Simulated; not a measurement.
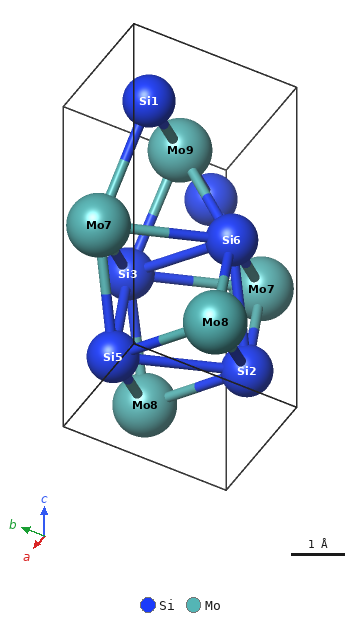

The structure as given in the input (ball-and-stick view of the cell of the calculation, seen at an oblique angle; atoms are numbered from 1 in the order of the input). An atom can appear more than once, as a periodic image. Near neighbours in the periodic cell (some may lie outside the picture): Si has 5 Mo at 2.57 to 2.67 Å and 5 Si at 2.55 to 2.67 Å; Mo has 10 Si at 2.57 to 2.67 Å.

**MoSi2: a changed input and its effect**

System: MoSi2 (P6₂22, 9 atoms in the cell).
Method of the first run: DFT PBEsol, scalar-relativistic, plane waves, PAW, no spin polarisation.

The structure derives from a Materials Project entry. Text and figures count atoms from 1; the logs count them from 0 in places.

**Input, the first run**
```yaml
crystal:
  lattice:
    - [4.5854715599, 0.0, 0.0]
    - [-2.29273578, 3.9711348592, 0.0]
    - [0.0, 0.0, 6.5797601]
  atoms:
    - { symbol: Si, position: [0.16387298, 0.83612702, 0.83333333] }
    - { symbol: Si, position: [0.32774596, 0.16387298, 0.16666667] }
    - { symbol: Si, position: [0.83612702, 0.67225404, 0.5] }
    - { symbol: Si, position: [0.83612702, 0.16387298, 0.83333333] }
    - { symbol: Si, position: [0.67225404, 0.83612702, 0.16666667] }
    - { symbol: Si, position: [0.16387298, 0.32774596, 0.5] }
    - { symbol: Mo, position: [0.5, 0.0, 0.5] }
    - { symbol: Mo, position: [0.0, 0.5, 0.16666667] }
    - { symbol: Mo, position: [0.5, 0.5, 0.83333333] }
basis:
  ecutwfc: 420
kpoints:
  mp_grid: { grid: [6, 6, 4] }
hamiltonian:
  xc: pbesol
scf:
  occupations: { method: gaussian, width: 0.1 }
output:
  forces: true
  stress: true
  eigenvalues: true
```

Launched with:
```bash
dft run input.yaml --threads 2 --pin off --max-ram 5120MiB --backend cpu --events-out ev --progress --plain --runs-dir out
```

Hardware: 2 threads of Intel Xeon @ 2.90GHz (Ice Lake), 32 GiB of memory available, shared host.

**Output, shortened to warnings, some set-up lines, iterations and results (the first run)**
```
Basis set: ecut = 420 eV, 2331 PW (Γ), exchange–correlation on 64×64×90 points (8 copies of the dense FFT grid, shifted against one another)
Symmetry: 12 space group operations
k-points: 21 of 144 (time reversal used)
Initial density: superposition of atomic densities (neutral atoms: chi_scale 0, normalization atom), corrected by the library's trained network
[...]
SCF iter   1: F=—  HF=-18426.550200 eV  |F-HF|=—  |Δ(HF+E_count)|=         —  Δρ=6.56e-3  dr2=4.46e-2  ethr=1.77e-3  ⟨swp⟩=7.2  Hψ=3783  notcnv=0
SCF iter   2: F=—  HF=-18426.546744 eV  |F-HF|=—  |Δ(HF+E_count)|=   3.46e-3  Δρ=3.51e-3  dr2=1.04e-2  ethr=6.76e-5  ⟨swp⟩=1.1  Hψ=1052  notcnv=0
SCF iter   3: F=—  HF=-18426.545347 eV  |F-HF|=—  |Δ(HF+E_count)|=   1.40e-3  Δρ=4.77e-4  dr2=3.37e-4  ethr=1.57e-5  ⟨swp⟩=2.5  Hψ=1198  notcnv=0
SCF iter   4: F=—  HF=-18426.545285 eV  |F-HF|=—  |Δ(HF+E_count)|=   6.18e-5  Δρ=8.38e-5  dr2=7.73e-6  ethr=5.11e-7  ⟨swp⟩=2.2  Hψ=1197  notcnv=0
SCF iter   5: F=—  HF=-18426.545187 eV  |F-HF|=—  |Δ(HF+E_count)|=   9.82e-5  Δρ=1.21e-5  dr2=1.49e-7  ethr=1.17e-8  ⟨swp⟩=2.0  Hψ=1241  notcnv=0
SCF iter   6: F=-18426.545187 eV  HF=-18426.545187 eV  |F-HF|=1.64e-9  |Δ(HF+E_count)|=   2.51e-8  Δρ=1.94e-6  dr2=4.00e-9  ethr=1.52e-10  ⟨swp⟩=9.7  Hψ=3662  notcnv=0
SCF 1 converged in 6 iterations: F = -18426.545187 eV  dr2 = 4.00e-9
SCF converged after 6 iterations
Free energy (F): -18426.545187 eV
Harris-Foulkes:  -18426.545187 eV  (|F-HF|=1.64e-9)
Internal energy: -18426.542933 eV  (E = F + TS)
E sigma→0 (E₀):  -18426.544060 eV
Entropy (-TS):   -0.002254 eV (-0.250 meV/atom)
Fermi energy:    16.588447 eV
--- Per-component energies (eV) ---
  E_band       = -132.265168
  E_kinetic    = 1596.676057
  E_local      = -3430.560348  (includes V_loc(G=0)·N_el)
  E_nonlocal   = 585.056915
  E_hartree    = 1277.163043
  E_xc         = -890.660538
  E_vxc        = -986.776969  (∫ρ·V_xc dr)
  E_paw        = -12425.441032  (= ΣΔE_a)
  E_vpaw       = -450.987561  (= ΣTr[D̂ρ^β])
  E_aug_tail   = 0.000116  (compensation charges beyond the density's cutoff)
  E_ewald      = -5139.594408
  E_core_change = 0.817262  (= ΣΔE_core)
  E_smearing   = -0.002254  (= −TS)
  E_closure    = -0.000000  (closes the sum)
  Σ components = -18426.545187   (vs F -18426.545187, Δ=0.00e0)
--- Forces (eV/Å), atoms counted from 1 ---
  atom   1  Si     0.03545282    -0.02046869    -0.00000000
  atom   2  Si     0.03545282     0.02046869     0.00000000
  atom   3  Si     0.00000000    -0.04093739     0.00000000
  atom   4  Si    -0.03545282     0.02046869    -0.00000000
  atom   5  Si    -0.03545282    -0.02046869     0.00000000
  atom   6  Si    -0.00000000     0.04093739    -0.00000000
  atom   7  Mo    -0.00000000    -0.00000000     0.00000000
  atom   8  Mo     0.00000000     0.00000000    -0.00000000
  atom   9  Mo    -0.00000000     0.00000000     0.00000000
  max |Σ_I F_I| component: 1.33e-16 eV/Å
--- Stress (GPa, compression-positive) ---
       -1.479439      -0.000000       0.000000
       -0.000000      -1.479439       0.000000
       -0.000000       0.000000      -1.536033
  P = ⅓ Tr σ = -1.4983 GPa (-14.983 kbar)
```

For the second run the input was changed thus:
```diff
-  mp_grid: { grid: [6, 6, 4] }
+  mp_grid: { grid: [12, 12, 6] }
+  populations: true
```

What does this change do to the results?

The free energy of the second run is 0.11 meV per atom lower, which measures how much it depends on this numerical setting. The number of SCF iterations is the same. The irreducible k-points go from 21 to 76. On the same kind of shared host the second run took about 4 times as long.

**Output, shortened to warnings, some set-up lines, iterations and results (the second run)**
```
Basis set: ecut = 420 eV, 2331 PW (Γ), exchange–correlation on 64×64×90 points (8 copies of the dense FFT grid, shifted against one another)
Symmetry: 12 space group operations
k-points: 76 of 864 (time reversal used)
Initial density: superposition of atomic densities (neutral atoms: chi_scale 0, normalization atom), corrected by the library's trained network
[...]
SCF iter   1: F=—  HF=-18426.551021 eV  |F-HF|=—  |Δ(HF+E_count)|=         —  Δρ=6.62e-3  dr2=4.44e-2  ethr=1.77e-3  ⟨swp⟩=7.1  Hψ=13608  notcnv=0
SCF iter   2: F=—  HF=-18426.547722 eV  |F-HF|=—  |Δ(HF+E_count)|=   3.30e-3  Δρ=3.55e-3  dr2=1.04e-2  ethr=6.73e-5  ⟨swp⟩=1.2  Hψ=3812  notcnv=0
SCF iter   3: F=—  HF=-18426.546332 eV  |F-HF|=—  |Δ(HF+E_count)|=   1.39e-3  Δρ=4.75e-4  dr2=3.29e-4  ethr=1.58e-5  ⟨swp⟩=2.6  Hψ=4388  notcnv=0
SCF iter   4: F=—  HF=-18426.546277 eV  |F-HF|=—  |Δ(HF+E_count)|=   5.55e-5  Δρ=8.40e-5  dr2=7.82e-6  ethr=4.99e-7  ⟨swp⟩=2.2  Hψ=4269  notcnv=0
SCF iter   5: F=—  HF=-18426.546176 eV  |F-HF|=—  |Δ(HF+E_count)|=   1.00e-4  Δρ=1.19e-5  dr2=1.39e-7  ethr=1.18e-8  ⟨swp⟩=2.0  Hψ=4492  notcnv=0
SCF iter   6: F=-18426.546176 eV  HF=-18426.546176 eV  |F-HF|=1.57e-9  |Δ(HF+E_count)|=   2.12e-8  Δρ=1.89e-6  dr2=3.84e-9  ethr=1.52e-10  ⟨swp⟩=9.2  Hψ=13202  notcnv=0
SCF 1 converged in 6 iterations: F = -18426.546176 eV  dr2 = 3.84e-9
SCF converged after 6 iterations
Free energy (F): -18426.546176 eV
Harris-Foulkes:  -18426.546176 eV  (|F-HF|=1.57e-9)
Internal energy: -18426.545596 eV  (E = F + TS)
E sigma→0 (E₀):  -18426.545886 eV
Entropy (-TS):   -0.000580 eV (-0.064 meV/atom)
Fermi energy:    16.593201 eV
--- Per-component energies (eV) ---
  E_band       = -132.283319
  E_kinetic    = 1596.672732
  E_local      = -3430.533508  (includes V_loc(G=0)·N_el)
  E_nonlocal   = 585.044807
  E_hartree    = 1277.147101
  E_xc         = -890.661799
  E_vxc        = -986.778565  (∫ρ·V_xc dr)
  E_paw        = -12425.437901  (= ΣΔE_a)
  E_vpaw       = -450.983330  (= ΣTr[D̂ρ^β])
  E_aug_tail   = 0.000116  (compensation charges beyond the density's cutoff)
  E_ewald      = -5139.594408
  E_core_change = 0.817262  (= ΣΔE_core)
  E_smearing   = -0.000580  (= −TS)
  E_closure    = -0.000000  (closes the sum)
  Σ components = -18426.546176   (vs F -18426.546176, Δ=0.00e0)
--- Forces (eV/Å), atoms counted from 1 ---
  atom   1  Si     0.03596356    -0.02076357    -0.00000000
  atom   2  Si     0.03596356     0.02076357     0.00000000
  atom   3  Si     0.00000000    -0.04152714     0.00000000
  atom   4  Si    -0.03596356     0.02076357    -0.00000000
  atom   5  Si    -0.03596356    -0.02076357     0.00000000
  atom   6  Si    -0.00000000     0.04152714     0.00000000
  atom   7  Mo     0.00000000     0.00000000    -0.00000000
  atom   8  Mo    -0.00000000     0.00000000    -0.00000000
  atom   9  Mo    -0.00000000     0.00000000     0.00000000
  max |Σ_I F_I| component: 1.64e-16 eV/Å
--- Stress (GPa, compression-positive) ---
       -1.483682      -0.000000      -0.000000
        0.000000      -1.483682      -0.000000
       -0.000000       0.000000      -1.530603
  P = ⅓ Tr σ = -1.4993 GPa (-14.993 kbar)
--- Löwdin populations: 9 sites ---
  site symbol       q [e]
     0     Si      3.8340
     1     Si      3.8340
     2     Si      3.8340
     3     Si      3.8340
     4     Si      3.8340
     5     Si      3.8340
     6     Mo     14.1088
     7     Mo     14.1088
     8     Mo     14.1088
  spilling = 0.010141 (of n_electrons = 66.000000)
```

**The two runs side by side**

```csv
quantity,the first run,the second run
outcome,converged,converged
free energy per atom (eV),−2047.3939,−2047.3940
pressure (GPa),−1.50,−1.50
largest force (eV/Å),0.041,0.042
SCF iterations,6,6
irreducible k-points,21,76
plane waves at Γ,2331,2331
wall time (shared host),3.6 s,14 s
```
